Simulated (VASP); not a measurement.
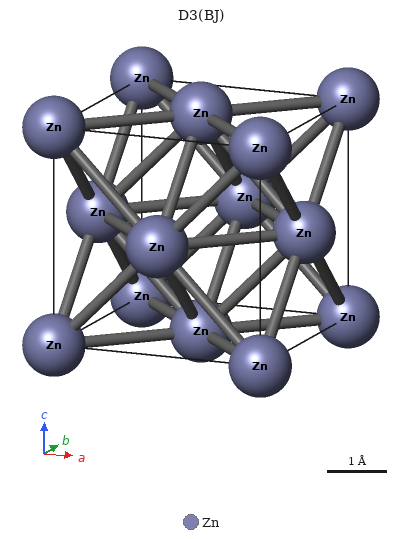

Solid Zn (set up in Fm-3m), relaxed (cell and atoms) with several dispersion corrections. The picture shows the result with D3(BJ). A ball-and-stick model of the conventional cell (4 times the calculation's cell), seen slightly off an axis. Lengths and directions refer to the drawn axes.

Computed with VASP 6.6.1: SCAN, VASP PAW PBE potentials, recommended. Set-up: plane-wave cutoff 600 eV; k-point mesh 12 × 12 × 12; occupations fermi-dirac; smearing width 0.05 eV; no spin polarisation.

```csv
dispersion correction,volume (Å³/atom),a (Å)
D3(BJ),13.812,3.809
D4,13.868,3.814
none,13.978,3.824
D3,?,?
rVV10,13.887,3.816
```

Estimate the missing row from the others, and compare with the calculation.

With D3 the volume falls between D3(BJ) (13.812) and D4 (13.868). The calculation gives 13.840 Å³/atom (a = 3.811 Å). In order of volume: D3(BJ) < D3 < D4 < rVV10 < none; the spread is 1.2 %.

Time and hardware: 5 timed runs behind this took 4 to 9.8 min of wall time each (median 5.6 min), on one MPI rank of Intel Xeon Platinum 8259CL (Skylake/Cascade Lake). Among them: SCAN+D3(BJ) cell relaxation, 4 min; SCAN cell relaxation, 6.2 min. This isn't a like-for-like benchmark. The hosts were shared with other jobs.
